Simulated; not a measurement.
## Electronic structure of LaCoAsO in real space

The calculation's input:

```
crystal:
  lattice:
    - [4.105177, 0.0, 0.0]
    - [0.0, 4.105177, 0.0]
    - [0.0, 0.0, 8.240372]
  atoms:
    - { symbol: La, position: [0.5, 0.0, 0.147391] }
    - { symbol: La, position: [0.0, 0.5, 0.852609] }
    - { symbol: As, position: [0.5, 0.0, 0.63082] }
    - { symbol: As, position: [0.0, 0.5, 0.36918] }
    - { symbol: Co, position: [0.5, 0.5, 0.5], spin: 2.0 }
    - { symbol: Co, position: [0.0, 0.0, 0.5], spin: 2.0 }
    - { symbol: O, position: [0.5, 0.5, 0.0] }
    - { symbol: O, position: [0.0, 0.0, 0.0] }
hamiltonian:
  xc: pbe
  pseudopotentials: { kind: paw }
magnetization:
  spin_polarized: true
kpoints:
  mp_grid: { grid: [7, 7, 4] }
scf:
  occupations: { method: fermi_dirac, width: 0.05 }
output:
  forces: true
  stress: true
  eigenvalues: true
  write_density: true
  write_potential: true
  elf: true
  volumetric_format: npy
```

Run with:

```sh
dft run input.yaml --threads 4 --pin off --max-ram 10240MiB --backend cpu --events-out ev --progress --plain --runs-dir out
```

Below, planes, directions and counts refer to the conventional cell (a = 4.11 Å, b = 4.11 Å, c = 8.24 Å, α = 90.00°, β = 90.00°, γ = 90.00°).

Space group P4/nmm; a structure from a database of computed crystals, not necessarily the ambient phase; not relaxed (largest force 0.6 eV/Å); spin-polarised.

Method: Kohn-Sham DFT of a periodic cell, PBE, built-in PAW.

In a PAW calculation such maps are meaningful between the atoms, not at the nuclei.

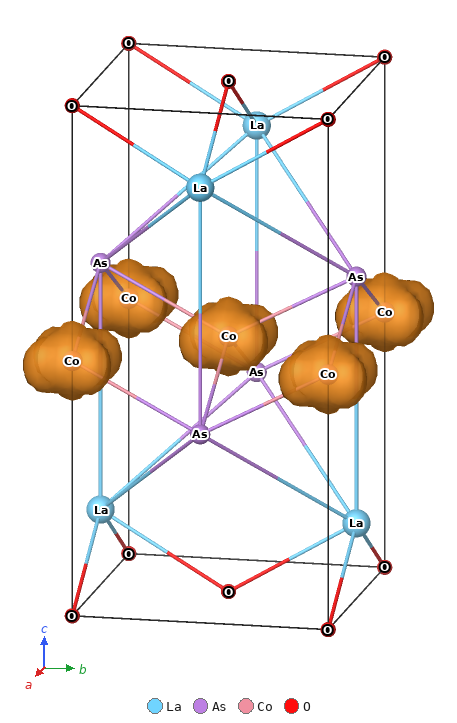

Figure 1. Isosurface of the spin density at +0.1 e/Å³ (orange), seen slightly off an axis. Sticks mark near contacts.

**Describe the spin distribution.**

The spin density sits on Co: +0.6 μB (×2) in one cell of 8 atoms: parallel moments (a ferromagnetic arrangement) in this solution. The cell of the calculation (8 atoms) carries 1.2 μB of net spin moment.

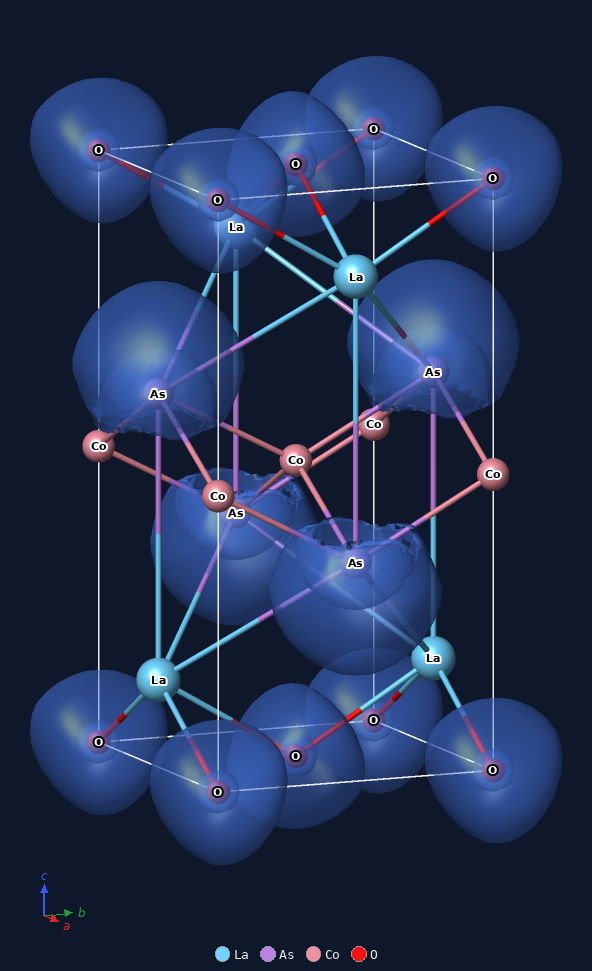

Figure 2. Isosurface of the ELF at 0.6 (blue), seen slightly off an axis. Only the valence region is drawn (cores and ρ < 0.01 e/Å³ removed). Sticks mark near contacts.

**Describe the localisation domains.**

The surface consists of two regions wrapped around As (the valence shell of each) and two regions wrapped around O (the valence shell of each), counted in one cell of 8 atoms. Regions shared between cells count once.


Co–As (2.32 Å): the ELF is about 0.45 at the midpoint. La–O (2.39 Å): the ELF is about 0.25 at the midpoint (no shared electron pair shows on this line).

**Does the calculation give a band gap?**

It has no gap at the Fermi level in this calculation; for some compounds with open d or f shells that is a failure of the functional, or of the magnetic order tried, and not a property.

Timing: the PBE single point behind this (8 atoms in its input) needed 21 s on 4 threads of AMD EPYC 7R43 (Zen 3), with a peak memory of 0.88 GiB. The host was shared, so the time is rough. The program was a development build.
